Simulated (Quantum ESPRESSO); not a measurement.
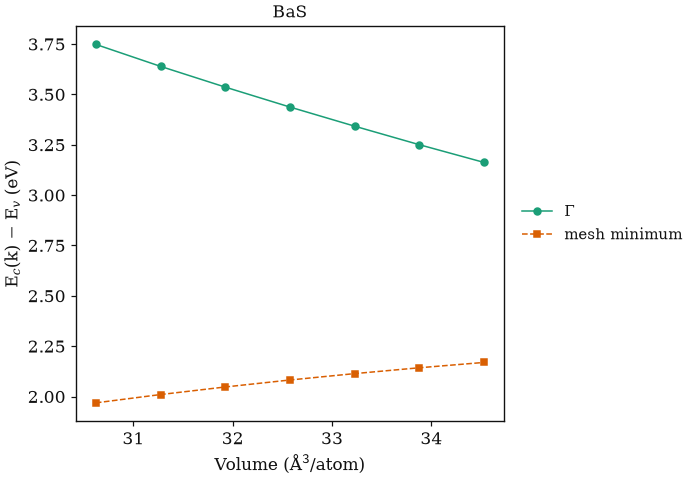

Lowest conduction level at Γ, counted from the valence-band top at Γ, and the lowest one over the whole k mesh (the mesh minimum, which lies off that point).

System: rocksalt BaS, space group Fm-3m, 2 atoms in the primitive cell. The cell is scaled uniformly. Quantum ESPRESSO; PBEsol, PseudoDojo 0.4.1 SR PBEsol standard, no spin polarisation, no spin-orbit coupling, 7×7×7 k mesh, 707 eV cutoff.

**How does each level move from 30.62 Å³/atom to 34.53 Å³/atom?**

Γ falls by 0.59 eV and the mesh minimum rises by 0.20 eV.

**What are the deformation potentials dE/d ln V?**

Straight lines against ln V have slopes of −4.9 eV at Γ and +1.7 eV at the mesh minimum.

The values:
```
       volume  Γ (eV)  mesh minimum (eV)  pressure (GPa)
30.62 Å³/atom    3.75               1.97             2.1
31.27 Å³/atom    3.64               2.01             1.0
31.92 Å³/atom    3.54               2.05             0.0
32.58 Å³/atom    3.44               2.08            −0.9
33.23 Å³/atom    3.34               2.11            −1.7
33.88 Å³/atom    3.25               2.14            −2.4
34.53 Å³/atom    3.16               2.17            −3.0
```

This release of the barium file is off. Spin-orbit coupling is left out, which matters for Ba. LDA, GGA and most meta-GGA functionals understate gaps.

Wall-clock times with 2 atoms in the input: PBEsol single point (6 runs), 11 to 13 s each; PBEsol band structure, 48 s. They ran on one thread of Arm Neoverse V1. Each time covers all that its run computed. The hosts were shared, so the times are rough. The version of Quantum ESPRESSO was 7.5.
